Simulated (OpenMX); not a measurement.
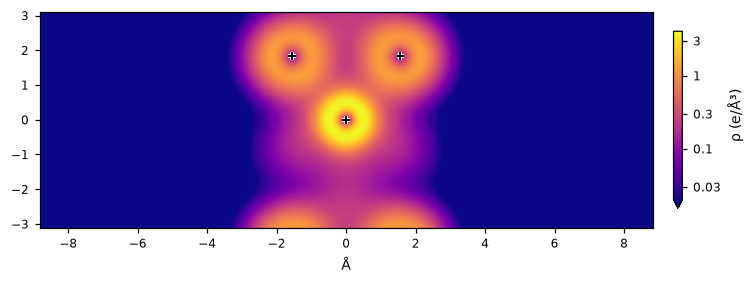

The valence electron density on a plane through atoms (crosses mark nuclei in the plane).

All numbers below come from OpenMX 3.8.5, Kohn-Sham DFT of a periodic cell, PBE, OpenMX 2013 PBE set.

Candidates:
A. WS₂, a = 3.18 Å, b = 3.18 Å, c = 16.95 Å, α = 90.00°, β = 90.00°, γ = 120.00°. Space group P-6m2; a structure from a database of computed crystals, not necessarily the ambient phase; not relaxed (largest force 0.8 eV/Å).
B. Te₂Mo, a = 3.48 Å, b = 6.36 Å, c = 36.18 Å, α = 90.14°, β = 90.00°, γ = 90.00°. Space group P1; a structure from a database of computed crystals, not necessarily the ambient phase; changed on purpose from its base cell (atoms moved at random by about 0.05 A); not relaxed (largest force 1.2 eV/Å).
C. TaN, a = 3.13 Å, b = 3.13 Å, c = 3.13 Å, α = 60.00°, β = 60.00°, γ = 60.00°. Space group P1; a structure from a database of computed crystals, not necessarily the ambient phase; changed on purpose from its base cell (atoms moved at random by about 0.05 A); not relaxed (largest force 0.9 eV/Å); computed pressure about −3 GPa in this cell.

**Which system is this?**

Candidate A: WS₂ on the (110) plane of the conventional cell, which holds W and S. W–S (2.41 Å): ρ at the midpoint is about 0.58 e/Å³.

Wall times: PBE band structure (3 atoms), 67 s; PBE single point (2 runs, 2 to 6 atoms), 4.8 to 9.7 min each. They ran on one thread of various Arm Neoverse and Intel Xeon processors. Launch command of the longest: `openmx Te2Mo.dat -nt 1 > Te2Mo.std`. The times give a sense of scale, and aren't a controlled comparison. The hosts were shared with other jobs, which can slow a run.
